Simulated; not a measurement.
Consider Ti$_{3}$Al.

Input file:

```
crystal:
  lattice:
    - [2.9275422229, 0.0, 0.0]
    - [-1.4637711114, 2.5353259357, 0.0]
    - [0.0, 0.0, 9.13409838]
  atoms:
    - { symbol: Ti, position: [0.3333333333, 0.6666666667, 0.249406] }
    - { symbol: Ti, position: [0.3333333333, 0.6666666667, 0.750594] }
    - { symbol: Ti, position: [0.6666666667, 0.3333333333, 0.0] }
    - { symbol: Al, position: [0.6666666667, 0.3333333333, 0.5] }
hamiltonian:
  xc: pbesol
  pseudopotentials: { kind: paw }
kpoints:
  mp_grid: { grid: [9, 9, 3] }
  band_path:
    path:
      - [[0.0, 0.0, 0.0], [0.5, 0.0, 0.0], [0.3333333333, 0.3333333333, 0.0], [0.0, 0.0, 0.0], [0.0, 0.0, 0.5], [0.5, 0.0, 0.5], [0.3333333333, 0.3333333333, 0.5], [0.0, 0.0, 0.5]]
      - [[0.5, 0.0, 0.5], [0.5, 0.0, 0.0]]
      - [[0.3333333333, 0.3333333333, 0.0], [0.3333333333, 0.3333333333, 0.5]]
    npoints: 14
scf:
  occupations: { method: fermi_dirac, width: 0.05 }
  n_extra_bands: 10
output:
  forces: true
  stress: true
  eigenvalues: true
  fatbands: false
  write_density: true
  write_potential: true
  elf: true
  volumetric_format: npy
```

Run with:

```sh
dft run input.yaml --threads 2 --pin off --max-ram 5632MiB --backend cpu --events-out ev --progress --plain --runs-dir out
```

Below, planes, directions and counts refer to the conventional cell (a = 2.93 Å, b = 2.93 Å, c = 9.13 Å, α = 90.00°, β = 90.00°, γ = 120.00°).

Space group P-6m2; a cell that goes back to a database of computed crystals (as listed there, or changed since), not necessarily the ambient phase; computed pressure about −2 GPa in this cell.

Computed with Kohn-Sham DFT of a periodic cell, PBEsol, built-in PAW.

Q: What will maps of the valence pseudo-density and electron localisation function show?

A: Al–Al (2.93 Å): the density is about 0.18 e/Å³ at the midpoint; the ELF is about 0.55 at the midpoint.
Ti–Ti (2.93 Å): ρ at the midpoint is about 0.19 e/Å³; the ELF is about 0.25 at the midpoint: no localised pair shows between them.
The ELF has a maximum of about 0.75 in the space between the atoms, 1.7 Å from four Ti atoms, on no atom or two-centre bond.

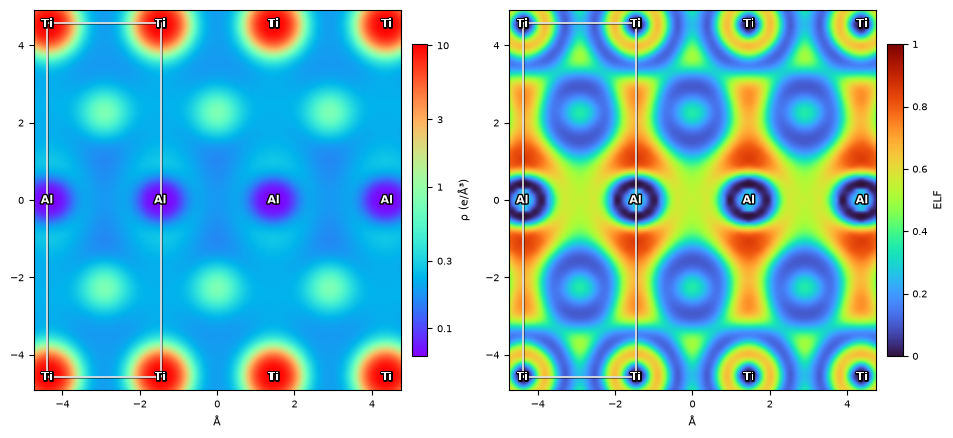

Computed valence pseudo-density and electron localisation function on the (010) plane of the conventional cell, in this order. Atoms just off the plane (Ti, 0.8 Å away) can leave unmarked features too.

The density is the valence pseudo-density of a PAW calculation; it isn't the true density close to the nuclei.

Cost: the PBEsol band structure behind this (4 atoms in its input) took 3 s (wall time) on 2 threads of Intel Xeon 6975P-C (Granite Rapids), with a peak memory of 0.46 GiB. The host was shared with other jobs. The program was a development build.
